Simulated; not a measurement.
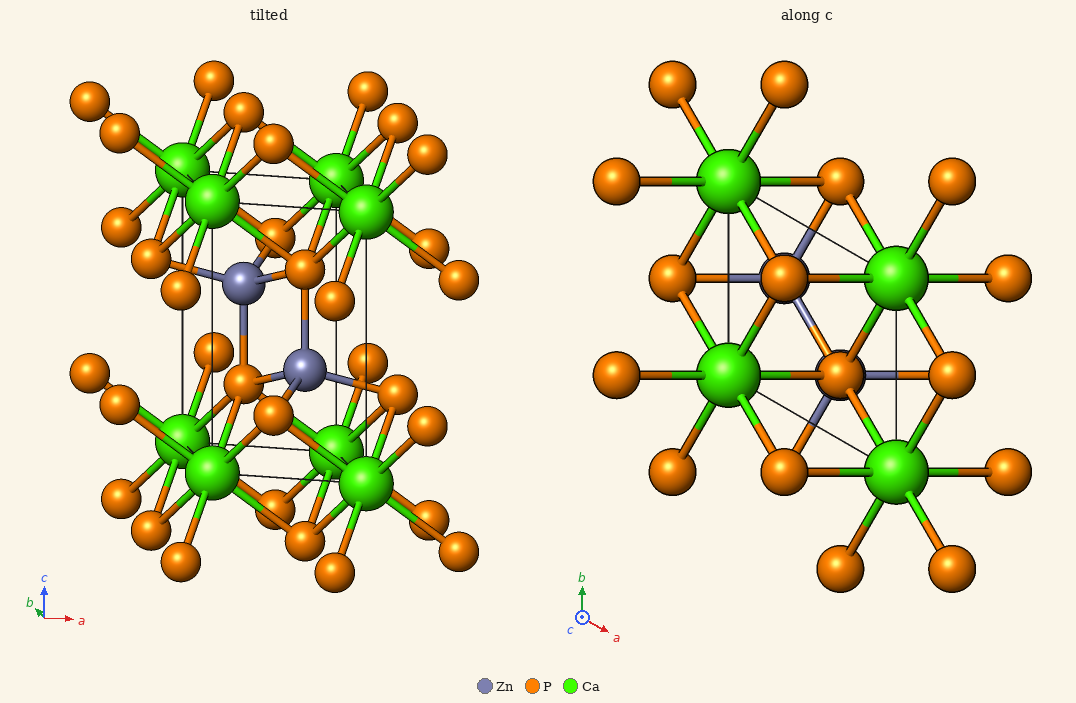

The structure above is drawn in ball-and-stick style and viewed slightly off an axis and along the c axis. The frame is the conventional unit cell; atoms at its boundary are shown with their periodic copies. Some atoms of the next cells are drawn as well. Cell: a = 4.01 Å, b = 4.01 Å, c = 6.81 Å, α = 90.00°, β = 90.00°, γ = 120.00°.

The model was built from a structure as deposited in the Crystallography Open Database, scaled to 101.9 % of the listed volume. A relaxation with DFT, PAW plane waves, r2SCAN gave the geometry drawn.

> State composition, symmetry and coordination.

The stoichiometry is CaZn$_{2}$P$_{2}$. Space group: P-3m1 (No. 164). Lattice: primitive hexagonal. The arrangement is known as CaAl₂Si₂ type. One cell contains 1 Ca, 2 Zn, 2 P, 5 atoms in all. The neighbours of Zn are four P in a tetrahedral arrangement at about 2.4 to 2.5 Å. P is linked to four Zn and three Ca (about 2.4 to 2.5 Å to Zn, 2.9 Å to Ca). Around each Ca lie six P in an octahedral arrangement at about 2.9 Å. With all bonds counted the structure is a three-dimensional framework. Leaving out the bonds to Ca, what remains is ZnP layers parallel to (001).

Setup: DFT, PAW plane waves, r2SCAN; an energy cutoff of 500 eV, a 6×6×4 mesh of k-points, Fermi-Dirac smearing of 0.026 eV, no spin polarisation.

> Classify it as metallic or gapped, with the value.

A semiconductor at this level, with a gap of 1.11 eV on the k-mesh.

> State the Bader charges by element.

Ca +1.45 e; Zn +0.64 e; P -1.36 e.

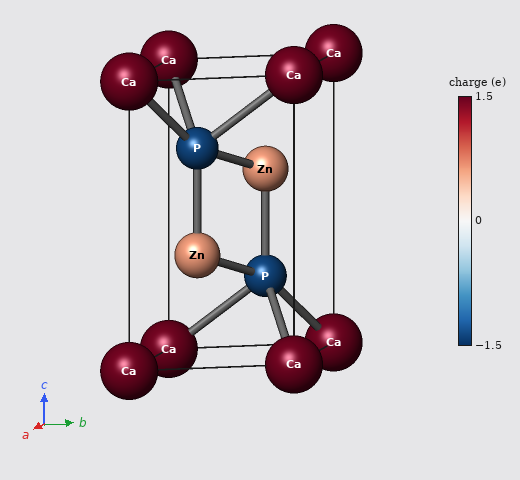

The atoms coloured by those charges. The run's cell of 5 atoms is drawn.

> Has the structure come to rest?

Yes. All forces vanish to within 0.01 eV/Å. The pressure is 0.0 GPa, close to zero.

Time and hardware: the run behind this (5 atoms in its input) took 65 s of wall time on 2 threads of Arm Neoverse V1, with a peak memory of 0.63 GiB. The command was `dft run input.yaml --threads 2 --pin off --max-ram 2560MiB --backend cpu --events-out ev --progress --plain --runs-dir out`. The host was shared, and the program was a development build.
